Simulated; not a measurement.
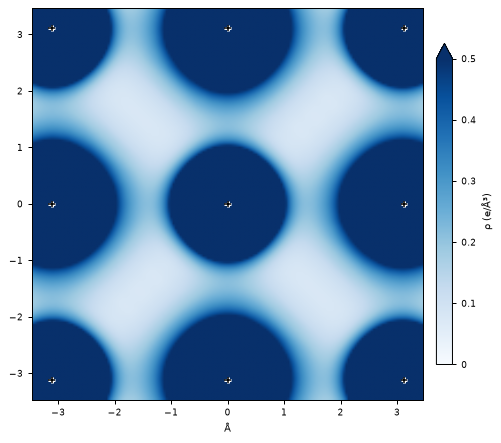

The valence pseudo-density on a plane through atoms (crosses mark nuclei in the plane).

These are results of DFT r2SCAN, scalar-relativistic, plane waves, PAW, not measurements.

Candidates:
A. LuBi, a = 6.24 Å, b = 6.24 Å, c = 6.24 Å, α = 90.00°, β = 90.00°, γ = 90.00°. Space group Fm-3m; a structure from a database of computed crystals, not necessarily the ambient phase.
B. LaBi, a = 6.79 Å, b = 6.79 Å, c = 6.79 Å, α = 90.00°, β = 90.00°, γ = 90.00°. Space group Fm-3m; changed on purpose from its base cell (volume × 1.06); computed pressure about −3 GPa in this cell.

Which candidate gave the map?

Candidate A: LuBi on the (100) plane of the conventional cell, which holds Lu and Bi. Lu–Bi (3.12 Å): the density is about 0.23 e/Å³ at the midpoint.

Of two timed runs behind this (r2SCAN single point; inputs of 2 atoms), the shorter took 39 s of wall time and the longer 2.5 min, on one thread of AMD EPYC (Zen 3). The hosts were shared with other jobs. The program was a development build.
